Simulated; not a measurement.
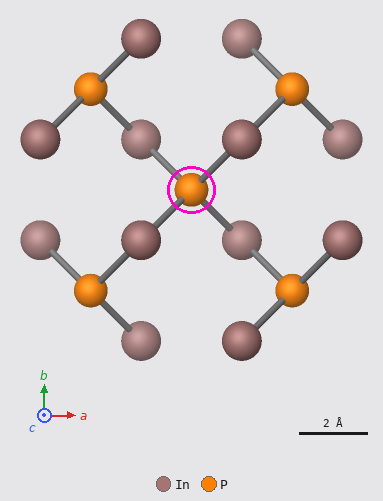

Perfect InP. Style: ball-and-stick. Shown: the atoms within 5.4 Å of one point, in a slice 5.0 Å thick across the line of sight, along the c axis.

Computed with an electronic-structure code, DFT PBE, scalar-relativistic, plane waves, PAW. Settings: plane-wave cutoff 420 eV; k-point mesh 2 × 2 × 2; occupations gaussian; smearing width 0.02 eV; mesh shifted by (0.5, 0.5, 0.5); collinear spin. The cell is small and the k-mesh coarse, so the numbers are rough. A uniform background neutralises the charged cell. The axes drawn are those of the host's conventional cell.

A phosphorus atom is replaced by nitrogen at the ringed place, in charge state +1. The supercell has 32 sites, and the atoms are relaxed at the host's cell.

Question: How do the neighbours respond?

Answer: In the host the P atom has 4 In at 2.58 Å; the N atom ends with 4 In at 2.27 Å. Of the host's atoms, an indium atom moves furthest from its site, by 0.31 Å.

The relaxed defect, seen from the same direction:

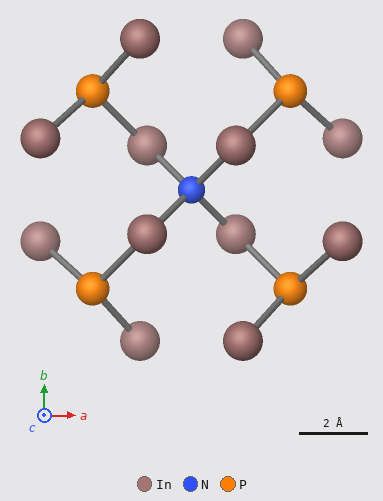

Wall times with 32 atoms in the input, where recorded: PBE single point, 11 s on 4 threads of Arm Neoverse V2; PBE relaxation, 27 s on 4 threads (processor not recorded). This isn't a like-for-like benchmark. Some machines were shared, so the times are rough. The program was a development build.
